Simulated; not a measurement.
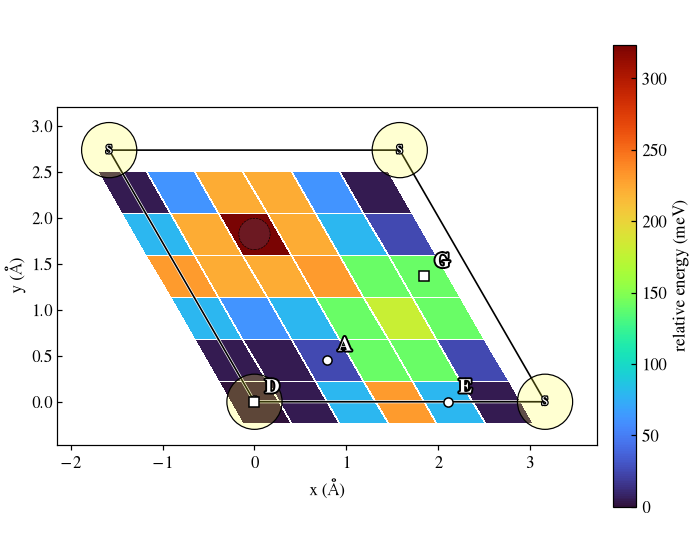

Cl on a two-dimensional sheet of WS₂ (12 atoms of substrate and one adsorbate in a 2 × 2 cell). 
- Cl is moved over the surface cell; relaxed at each place: the height of the adsorbate's atoms; substrate rigid; the origin of the map has the adsorbate above S9.
- Places are given modulo a cell vector. The map is drawn in real space over the plane of the surface.
- The scan uses a 6 × 6 grid; 10 points were computed and 26 follow by symmetry.
- Places are given in fractions of the 1 × 1 surface cell.
- All energies are given in meV relative to the lowest grid point.
- The magnetic moment jumps between some neighbouring points.
- Computed with an electronic-structure code, DFT PBE+D3(BJ), scalar-relativistic, plane waves, PAW. Settings: cutoff 420 eV, k-mesh 6×6×1, gaussian smearing 0.05 eV, spin-polarised.

The picture shows one coloured cell a grid point, labelled circles for the atoms of the top layer and small ones for the second layer, the outline of one cell of the plane, lettered points.

Q: Rank the lettered points by energy, lowest first.

A: D (0 meV), A (24 meV), E (79 meV), G (141 meV).

PAW datasets: the set soft_1.

Run time: the run behind this (13 atoms in its input) took 28 min of wall time on 4 threads of Arm Neoverse V2. Launch command: `dft run input.yaml --threads 4 --pin off --max-ram 12288MiB --backend cpu --events-out ev --progress --plain --runs-dir out`. The host was shared, and the program was a development build.
